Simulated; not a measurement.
Al₁₁CrGa₁₂As₂₄ (cell with a defect)

```xyz
48
Lattice="6.0858 -5.8560 6.6239 6.0858 5.8560 -6.6239 -6.0858 8.1985 6.6239" Properties=species:S:1:pos:R:3 pbc="T T T"
Cr    6.0858    3.5318   -0.0201
Al    4.0605   -2.3460    6.6214
Al    4.0558    7.0164   -0.0066
Al    2.0301    1.1603    6.6173
Al    2.0300   10.5418   -0.0026
Al    0.0000    4.6802    6.6193
Al    6.0858    8.1930    6.6177
Al    2.0251    3.5101   -0.0025
Al    0.0000    7.0314    0.0007
Al    4.0557    4.6858    6.6213
Al   -2.0246    8.2027    6.6174
Al    2.0246    8.2027    6.6174
Ga    6.0858    5.8477    3.3057
Ga   -2.0289    5.8570    3.3165
Ga    4.0588    9.3686    3.3153
Ga    2.0269    3.5125    9.9392
Ga    2.0353   -1.1690    3.3174
Ga    6.0858   -1.1697    3.3165
Ga    0.0000    2.3376    3.3173
Ga    2.0288    5.8570    3.3165
Ga    0.0000    9.3838    3.3260
Ga    4.0505    4.6870   -3.3065
Ga    4.0616    2.3472    3.3135
Ga    8.1099    2.3472    3.3135
As    6.0858    5.8515   -4.1453
As    4.0627    0.0064    2.4751
As   -2.0271    3.5151    2.4785
As    2.0270    3.5151    2.4785
As    2.0288    1.1702    9.0991
As    0.0000    7.0357    2.4865
As    0.0000    4.6868    9.1012
As    8.1089    0.0065    2.4750
As    6.0858    3.5050    2.4326
As    4.0571    7.0262    2.4753
As   -2.0308   10.5434    2.4789
As    2.0308   10.5434    2.4789
As    6.0857    5.8489    5.8018
As   -2.0267    5.8558    5.8051
As   10.1444    1.1684   -0.8194
As    2.0271    1.1684   -0.8194
As    2.0266   -1.1912    5.8103
As    6.0858   -1.1669    5.8063
As   -0.0001    2.3348    5.8058
As    2.0269    5.8558    5.8051
As    6.0858    1.1995   -0.8010
As    4.0592    4.6649   -0.8137
As    4.0586    2.3436    5.8059
As    2.0272    8.1996   -0.8181
```

Spin-polarised.

Computed with an electronic-structure code, DFT PBE, scalar-relativistic, plane waves, PAW.

What can the converged valence pseudo-density, electron localisation function and spin density tell about the bonding?

Cr–As (2.45 Å): the density is about 0.49 e/Å³ at the midpoint; the ELF peaks at about 0.80 between the atoms.
Al–As (2.48 Å): ρ is about 0.46 e/Å³ halfway; the ELF peaks at about 0.90 between the atoms: a covalent bond.
Ga–As (2.49 Å): ρ at the midpoint is about 0.47 e/Å³; the ELF peaks at about 0.80 between the atoms: localised, covalent bonding.
The largest spin moments sit on Cr: +2.8 μB in one cell of 48 atoms, with smaller moments on other sites: As (up to −0.06 μB): a single local moment. The cell of the calculation (48 atoms) carries 3.0 μB of net spin moment.

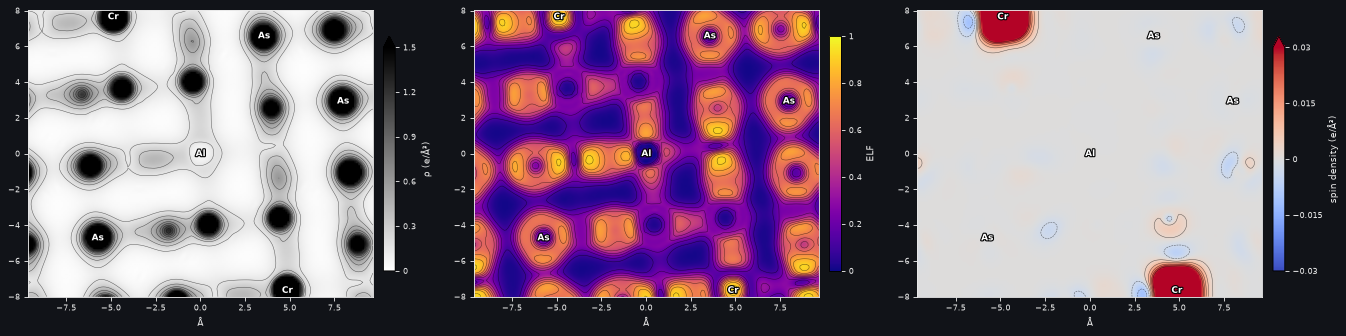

Computed valence pseudo-density, electron localisation function and spin density on the (111) plane of the calculation cell, in this order. Atoms just off the plane (Al, 0.7 Å away, Ga, 0.3 Å away and As, 0.3 Å away) can leave unmarked features too.

Timing: the PBE relaxation behind this (48 atoms in its input) took 5.5 min of wall time on 4 threads of Intel Xeon 6975P-C (Granite Rapids), with a peak memory of 7.2 GiB. Command: `dft run input.yaml --threads 4 --pin off --max-ram 10240MiB --backend cpu --events-out ev --progress --plain --runs-dir out`. The host was shared, so the time is rough. The program was a development build.
